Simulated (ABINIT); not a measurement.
## Projected density-of-states run, with input and output: W (part 2 of 2)

The same run, continued: W (1 atom in the cell); Kohn-Sham DFT of a periodic cell, PBE with D3, spin-orbit coupling, JTH PAW PBE v2.0, no spin polarisation (ABINIT 10.8.3); cutoff 571.44 eV, 11×11×11 k-mesh, Gaussian smearing of 0.05 eV. The structure derives from an entry of the Crystallography Open Database.

Geometry of the input (Å; fractional positions):
```
0.0000  2.0300  2.0300
2.0300  0.0000  2.0300
2.0300  2.0300  0.0000
W  0.0000  0.0000  0.0000
```

## Log, continued
```
 cartesian coordinates (angstrom) at end:
    1      0.00000000000000     0.00000000000000     0.00000000000000

 cartesian forces (hartree/bohr) at end:
    1     -0.00000000000000    -0.00000000000000    -0.00000000000000
 frms,max,avg= 0.0000000E+00 0.0000000E+00   0.000E+00  0.000E+00  0.000E+00 h/b

 cartesian forces (eV/Angstrom) at end:
    1     -0.00000000000000    -0.00000000000000    -0.00000000000000
 frms,max,avg= 0.0000000E+00 0.0000000E+00   0.000E+00  0.000E+00  0.000E+00 e/A
 length scales=  1.000000000000  1.000000000000  1.000000000000 bohr
              =  0.529177210544  0.529177210544  0.529177210544 angstroms
 Fermi (or HOMO) energy (hartree) =   0.32305   Average Vxc (hartree)=  -0.47762
 Eigenvalues (hartree) for nkpt=  66  k points:
 kpt#   1, nband= 22, wtk=  0.00075, kpt=  0.0000  0.0000  0.0000 (reduced coord)
  -2.38982   -2.38982   -1.27893   -1.27893   -0.94784   -0.94784   -0.94784   -0.94784
  -0.00818   -0.00818    0.29202    0.29202    0.29202    0.29202    0.31044    0.31044
   0.41317    0.41317    0.41317    0.41317    0.79639    0.79639
      occupation numbers for kpt#   1
   1.00000    1.00000    1.00000    1.00000    1.00000    1.00000    1.00000    1.00000
   1.00000    1.00000    1.00000    1.00000    1.00000    1.00000    1.00000    1.00000
   0.00000    0.00000    0.00000    0.00000    0.00000    0.00000
 prteigrs : prtvol=0 or 1, do not print more k-points.

--- !EnergyTerms
iteration_state     : {dtset: 1, }
comment             : Components of total free energy in Hartree
kinetic             :  6.77808313056934E+00
hartree             :  1.04423141131151E+01
xc                  : -7.64142732802716E+00
Ewald energy        : -5.85635574543439E+01
psp_core            :  5.83688214870982E+00
local_psp           : -2.92977094676851E+01
PAW spherical_terms :  3.39420810133039E+00
VdWaals_dft_d       : -2.12937127855515E-02
internal            : -6.90725004691171E+01
'-kT*entropy'       : -5.15263535794132E-05
total_energy        : -6.90725519954707E+01
total_energy_eV     : -1.87955989134436E+03
...

--- !EnergyTermsDC
iteration_state     : {dtset: 1, }
comment             : '"Double-counting" decomposition of free energy'
band_energy         : -9.91246316529223E+00
Ewald energy        : -5.85635574543439E+01
psp_core            :  5.83688214870982E+00
xc_dc               : -1.38666853809533E+01
PAW spherical_terms :  7.45461374332889E+00
VdWaals_dft_d       : -2.12937127855515E-02
internal            : -6.90725038213363E+01
'-kT*entropy'       : -5.15263535794132E-05
total_energy_dc     : -6.90725553476899E+01
total_energy_dc_eV  : -1.87955998256289E+03
...

--- !EnergyTermsWithPAWCore
iteration_state     : {dtset: 1, }
comment             : 'Components of total free energy, including PAW core contributions'
Total energy        : -1.61429718734056E+04
Total energy DC     : -1.61429718767578E+04
Total energy (eV)   : -4.39272642805247E+05
Total energy DC (eV): -4.39272642896465E+05
...

 Cartesian components of stress tensor (hartree/bohr^3)
  sigma(1 1)=  3.82591900E-04  sigma(3 2)=  0.00000000E+00
  sigma(2 2)=  3.82591900E-04  sigma(3 1)=  0.00000000E+00
  sigma(3 3)=  3.82591900E-04  sigma(2 1)=  0.00000000E+00

-Cartesian components of stress tensor (GPa)         [Pressure= -1.1256E+01 GPa]
- sigma(1 1)=  1.12562423E+01  sigma(3 2)=  0.00000000E+00
- sigma(2 2)=  1.12562423E+01  sigma(3 1)=  0.00000000E+00
- sigma(3 3)=  1.12562423E+01  sigma(2 1)=  0.00000000E+00

================================================================================
== DATASET  2 ==================================================================

--- !DatasetInfo
iteration_state: {dtset: 2, }
dimensions: {natom: 1, nkpt: 155, mband: 26, nsppol: 1, nspinor: 2, nspden: 1, mpw: 534, }
cutoff_energies: {ecut:  21.0, pawecutdg:  42.0, }
electrons: {nelect:   1.40000000E+01, charge:   0.00000000E+00, occopt:   7.00000000E+00, tsmear:   1.83746611E-03, }
meta: {optdriver: 0, ionmov: 0, optcell: 0, iscf: -3, paral_kgb: 0, }
...

 mkfilename : getden/=0, take file _DEN from output of DATASET   1.

 Exchange-correlation functional for the present dataset will be:
  GGA: Perdew-Burke-Ernzerhof functional - ixc=11
  J.P.Perdew, K.Burke, M.Ernzerhof, PRL 77, 3865 (1996)

 Real(R)+Recip(G) space primitive vectors, cartesian coordinates (Bohr,Bohr^-1):
 R(1)=  0.0000000  3.8361440  3.8361440  G(1)= -0.1303392  0.1303392  0.1303392
 R(2)=  3.8361440  0.0000000  3.8361440  G(2)=  0.1303392 -0.1303392  0.1303392
 R(3)=  3.8361440  3.8361440  0.0000000  G(3)=  0.1303392  0.1303392 -0.1303392
 Unit cell volume ucvol=  1.1290540E+02 bohr^3
 Angles (23,13,12)=  6.00000000E+01  6.00000000E+01  6.00000000E+01 degrees

 Coarse grid specifications (used for wave-functions):

 getcut: wavevector=  0.0000  0.0000  0.0000  ngfft=  24  24  24
         ecut(hartree)=     21.000   => boxcut(ratio)=   2.14450

 Fine grid specifications (used for densities):

 getcut: wavevector=  0.0000  0.0000  0.0000  ngfft=  32  32  32
         ecut(hartree)=     42.000   => boxcut(ratio)=   2.02186
--------------------------------------------------------------------------------

================================================================================

--- !BeginCycle
iteration_state: {dtset: 2, }
solver: {iscf: -3, nstep: 100, nline: 4, wfoptalg: 10, }
tolerances: {tolwfr: 1.00E-10, }
...

     iter   Etot(hartree)      deltaE(h)  residm     vres2
 Non-SCF case, kpt    1 (  0.00000  0.00000  0.00000), residuals and eigenvalues=
  3.14E-11  3.97E-11  1.77E-11  3.68E-11  1.34E-11  2.90E-11  4.61E-11  5.97E-11
  1.36E-11  6.84E-11  2.15E-11  3.21E-11  4.30E-11  8.90E-11  1.54E-11  3.97E-11
  5.08E-11  5.79E-11  2.78E-11  9.35E-11  4.37E-11  4.73E-11  8.61E-11  7.94E-11
  2.86E-11  8.23E-11
 -2.3898E+00 -2.3898E+00 -1.2789E+00 -1.2789E+00 -9.4784E-01 -9.4784E-01
 -9.4784E-01 -9.4784E-01 -8.1846E-03 -8.1846E-03  2.9202E-01  2.9202E-01
  2.9202E-01  2.9202E-01  3.1044E-01  3.1044E-01  4.1317E-01  4.1317E-01
  4.1317E-01  4.1317E-01  7.9639E-01  7.9639E-01  9.7851E-01  9.7851E-01
  9.9050E-01  9.9050E-01
 prteigrs : prtvol=0 or 1, do not print more k-points.

--- !ResultsGS
iteration_state: {dtset: 2, }
comment   : Summary of ground state results
lattice_vectors:
- [  0.0000000,   3.8361440,   3.8361440, ]
- [  3.8361440,   0.0000000,   3.8361440, ]
- [  3.8361440,   3.8361440,   0.0000000, ]
lattice_lengths: [   5.42513,    5.42513,    5.42513, ]
lattice_angles: [ 60.000,  60.000,  60.000, ] # degrees, (23, 13, 12)
lattice_volume:   1.1290540E+02
convergence: {deltae:  0.000E+00, res2:  0.000E+00, residm:  9.980E-11, diffor:  0.000E+00, }
etotal    :  -6.90725553E+01
entropy   :   0.00000000E+00
fermie    :   3.21293345E-01
cartesian_stress_tensor: null
pressure_GPa: null
xred      :
- [  0.0000E+00,   0.0000E+00,   0.0000E+00,  W]
cartesian_forces: null
force_length_stats: {min: null, max: null, mean: null, }
...

 Integrated electronic density in atomic spheres:
 ------------------------------------------------
 Atom  Sphere_radius  Integrated_density
    1        2.41189         11.67299302

================================================================================

 ----iterations are completed or convergence reached----

 Mean square residual over all n,k,spin=   45.922E-12; max=  99.803E-12
 reduced coordinates (array xred) for    1 atoms
       0.000000000000      0.000000000000      0.000000000000

 cartesian coordinates (angstrom) at end:
    1      0.00000000000000     0.00000000000000     0.00000000000000
 length scales=  1.000000000000  1.000000000000  1.000000000000 bohr
              =  0.529177210544  0.529177210544  0.529177210544 angstroms
 Eigenvalues (hartree) for nkpt= 155  k points:
 kpt#   1, nband= 26, wtk=  0.00030, kpt=  0.0000  0.0000  0.0000 (reduced coord)
  -2.38982   -2.38982   -1.27893   -1.27893   -0.94784   -0.94784   -0.94784   -0.94784
  -0.00818   -0.00818    0.29202    0.29202    0.29202    0.29202    0.31044    0.31044
   0.41317    0.41317    0.41317    0.41317    0.79639    0.79639    0.97851    0.97851
   0.99050    0.99050
      occupation numbers for kpt#   1
   1.00000    1.00000    1.00000    1.00000    1.00000    1.00000    1.00000    1.00000
   1.00000    1.00000    1.00000    1.00000    1.00000    1.00000    1.00000    1.00000
   0.00000    0.00000    0.00000    0.00000    0.00000    0.00000    0.00000    0.00000
   0.00000    0.00000
 prteigrs : prtvol=0 or 1, do not print more k-points.

--- !EnergyTerms
iteration_state     : {dtset: 2, }
comment             : Components of total free energy in Hartree
kinetic             :  6.77579848286552E+00
hartree             :  1.04423284874876E+01
xc                  : -7.64142211266695E+00
Ewald energy        : -5.85635574543439E+01
psp_core            :  5.83688214870982E+00
local_psp           : -2.92977296909859E+01
PAW spherical_terms :  3.39420538248625E+00
VdWaals_dft_d       : -2.12937127855515E-02
internal            : -6.90747884692331E+01
'-kT*entropy'       : -5.42997073289433E-05
total_energy        : -6.90748427689404E+01
total_energy_eV     : -1.87962222646604E+03
...

--- !EnergyTermsDC
iteration_state     : {dtset: 2, }
comment             : '"Double-counting" decomposition of free energy'
band_energy         : -9.91215133912306E+00
Ewald energy        : -5.85635574543439E+01
psp_core            :  5.83688214870982E+00
xc_dc               : -1.38667005805943E+01
PAW spherical_terms :  7.45462304825008E+00
VdWaals_dft_d       : -2.12937127855515E-02
internal            : -6.90721978898869E+01
'-kT*entropy'       : -5.42997073289433E-05
total_energy_dc     : -6.90722521895942E+01
total_energy_dc_eV  : -1.87955173321086E+03
...

--- !EnergyTermsWithPAWCore
iteration_state     : {dtset: 2, }
comment             : 'Components of total free energy, including PAW core contributions'
Total energy        : -1.61429741641791E+04
Total energy DC     : -1.61429715735997E+04
Total energy (eV)   : -4.39272705140369E+05
Total energy DC (eV): -4.39272634647114E+05
...

== END DATASET(S) ==============================================================
================================================================================

 -outvars: echo values of variables after computation  --------
            acell      1.0000000000E+00  1.0000000000E+00  1.0000000000E+00 Bohr
           etotal1    -6.9072555348E+01
           etotal2    -6.9072555348E+01
            fcart1    -0.0000000000E+00 -0.0000000000E+00 -0.0000000000E+00
            rprim      0.0000000000E+00  3.8361440356E+00  3.8361440356E+00
                       3.8361440356E+00  0.0000000000E+00  3.8361440356E+00
                       3.8361440356E+00  3.8361440356E+00  0.0000000000E+00
           strten1     3.8259189995E-04  3.8259189995E-04  3.8259189995E-04
                       0.0000000000E+00  0.0000000000E+00  0.0000000000E+00
 Calculation completed.
```

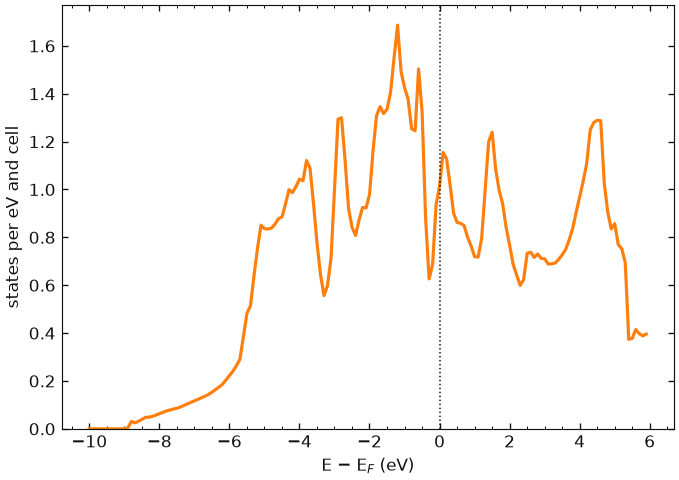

Fig. 1: Density of states from the levels on the mesh of the run, whose fine structure reflects that mesh, with energies from the Fermi level of the run. At the top of the window the curve may fall because the computed bands end.

## Key numbers

| quantity | value |
| --- | --- |
| outcome | converged |
| space group (tolerance 0.01 Å) | Fm-3m (225) |
| electrons treated | 14 |
| free energy | −1879.5600 eV |
| Fermi energy | 8.791 eV |
| gap on the k-point mesh | none (metallic) |
| pressure | −11.26 GPa |
| largest force (length of the vector) | under 0.001 eV/Å |
| hardware | 1 thread of Intel Xeon (Granite Rapids), 64 GiB of memory available, shared host |
| wall time | 2.4 min |
| peak memory | 0.16 GiB |

Settings noted for this run: diemac set to 12.0; wfoptalg set to 10; nnsclo set to 3. The cell is under a tension of 11.3 GPa at this level, so it is not at its volume of zero pressure.
